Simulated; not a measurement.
Cell and atoms:

```
CELL_PARAMETERS angstrom
6.47470 0.00000 0.00000
0.00000 6.47470 0.00000
0.00000 0.00000 6.47470
ATOMIC_POSITIONS crystal
Si 0.37500 0.50000 0.75000
Si 0.75000 0.37500 0.50000
Si 0.12500 0.50000 0.25000
Si 0.25000 0.12500 0.50000
Si 0.50000 0.75000 0.37500
Si 0.50000 0.25000 0.12500
N 0.28140 0.28140 0.28140
N 0.03140 0.96860 0.46860
N 0.21860 0.71860 0.78140
N 0.46860 0.03140 0.96860
N 0.78140 0.21860 0.71860
N 0.03140 0.03140 0.03140
N 0.71860 0.78140 0.21860
N 0.96860 0.46860 0.03140
Si 0.87500 0.00000 0.25000
Si 0.25000 0.87500 0.00000
Si 0.62500 0.00000 0.75000
Si 0.75000 0.62500 0.00000
Si 0.00000 0.25000 0.87500
Si 0.00000 0.75000 0.62500
N 0.78140 0.78140 0.78140
N 0.53140 0.46860 0.96860
N 0.71860 0.21860 0.28140
N 0.96860 0.53140 0.46860
N 0.28140 0.71860 0.21860
N 0.53140 0.53140 0.53140
N 0.21860 0.28140 0.71860
N 0.46860 0.96860 0.53140
```

Interpret the file: composition, symmetry and coordination.

Answer. It has the composition Si3N4. Space group: I-43d (No. 220). Lattice: body-centred cubic. The cell has 28 atoms, namely 12 Si, 16 N. The polyhedra are SiN4 tetrahedra; they share corners. Si is surrounded by four N in a tetrahedral arrangement at 1.75 Å. The coordination shell of N holds three Si in a trigonal planar arrangement at 1.75 Å. The bonds build a three-dimensional framework.

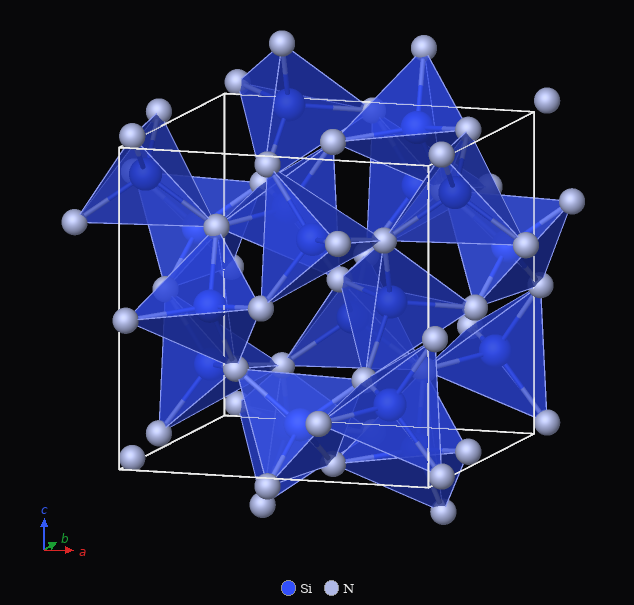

Crystal structure, polyhedral style, seen slightly off an axis. The conventional unit cell is drawn as a box. Some neighbours outside the box are added.

The structure comes from a structure as deposited in the Crystallography Open Database. The atoms were relaxed in a fixed cell with the program, DFT, PBE, plane-wave PAW, scalar-relativistic, frozen cores.

Run time: the run behind this (14 atoms in its input) took 4.3 s on 4 threads of Intel Xeon Platinum 8488C (Sapphire Rapids), with a peak memory of 0.53 GiB. Launch command: `dft run input.yaml --threads 4 --pin off --max-ram 8192MiB --backend cpu --events-out ev --progress --plain --runs-dir out`. The host was shared, so the time is rough. The program was a development build.
